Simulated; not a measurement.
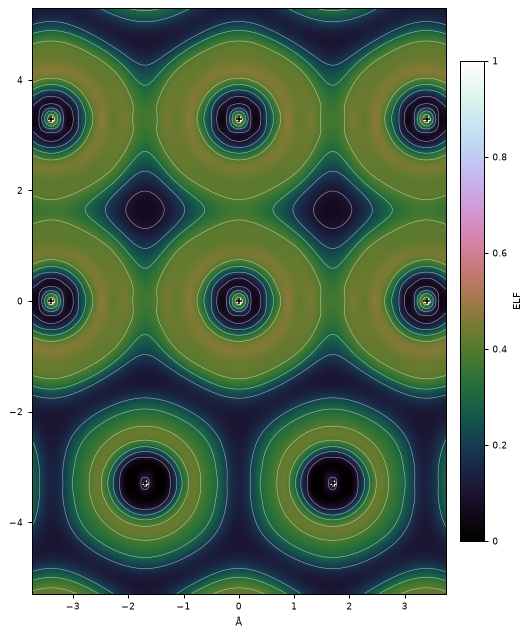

The electron localisation function on a plane through atoms (crosses mark nuclei in the plane).

The calculation used Kohn-Sham DFT of a periodic cell, BLYP, built-in PAW.

Candidates:
A. TlBi$_{2}$, a = 5.71 Å, b = 5.71 Å, c = 3.39 Å, α = 90.00°, β = 90.00°, γ = 120.00°. Space group P6/mmm; a structure from a database of computed crystals, not necessarily the ambient phase; computed pressure about 4 GPa in this cell.
B. Li$_{2}$S, a = 5.76 Å, b = 5.76 Å, c = 5.76 Å, α = 90.00°, β = 90.00°, γ = 90.00°. Space group Fm-3m.
C. TaAs, a = 3.51 Å, b = 3.51 Å, c = 12.00 Å, α = 90.00°, β = 90.00°, γ = 90.00°. Space group I4₁md; a structure from a database of computed crystals, not necessarily the ambient phase.

**Which system is this?**

Candidate A: TlBi$_{2}$ on the (110) plane of the conventional cell, which holds Bi and Tl. Bi–Bi (3.30 Å): the ELF is about 0.35 at the midpoint. Tl–Tl (3.39 Å): the ELF is about 0.15 at the midpoint (no shared electron pair shows on this line).

Wall-clock times: BLYP band structure (3 atoms), 15 s on one thread; BLYP cell relaxation (2 runs, 3 to 4 atoms), 3.1 to 55 s each on 2 threads. They ran on various Intel Xeon processors. Each time covers all that its run computed. The hosts were shared with other jobs. The program was a development build.
